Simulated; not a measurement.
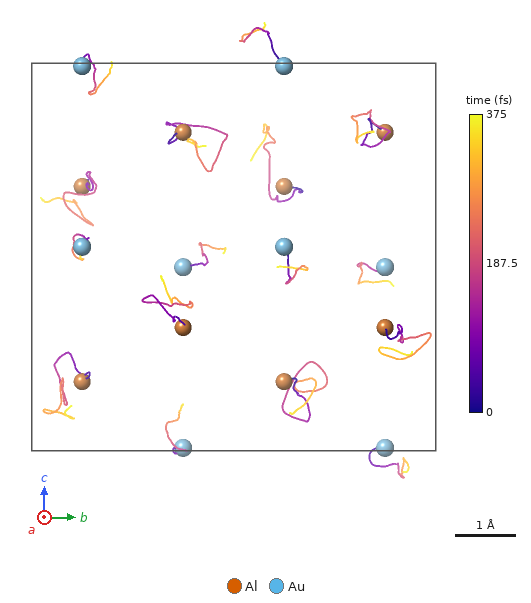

Molecular dynamics of a 16-atom cell of AlAu (set up in P2_1/m), 375 fs long. The cell was cut from the crystal with space group P2_1/m. Lines trace each atom's path, coloured by time; spheres stand at the starting positions. Seen along the a axis in the simulation cell.

These are results of DFT PBEsol, scalar-relativistic, plane waves, PAW, not measurements. Run with plane-wave cutoff 420 eV; k-point mesh 2 × 2 × 2; Fermi-Dirac smearing 0.24 eV; low-accuracy preset; volume 1.05 times that of the reference cell; Langevin thermostat (NVT); set temperature 2800 K; time step 1.5 fs; friction 0.02 per fs.

**How do the atoms move?**

Root-mean-square distances from the starting positions over the second half, with the common drift of all atoms taken out: Al 0.72 Å, Au 0.64 Å. Against the typical shortest distance between atoms in the first frame, about 2.6 Å these are large excursions, but over 375 fs one can't yet tell strong vibration from the start of diffusion. Over the second half the temperature averages 3051 K (spread ±671 K). The potential energy in the second half lies on average 382 meV per atom above the first frame.

Limits of the set-up: the k-point mesh may be coarse for a cell with partly filled bands; the program's low-accuracy preset was used.

Run time: the PBEsol dynamics run behind this (16 atoms in its input) took 20 min of wall time on 2 threads of Arm Neoverse V2, with a peak memory of 0.9 GiB. The command was `dft run input.yaml --threads 2 --pin off --max-ram 5120MiB --backend cpu --events-out ev --progress --plain --runs-dir out`. The host was shared, and the program was a development build.
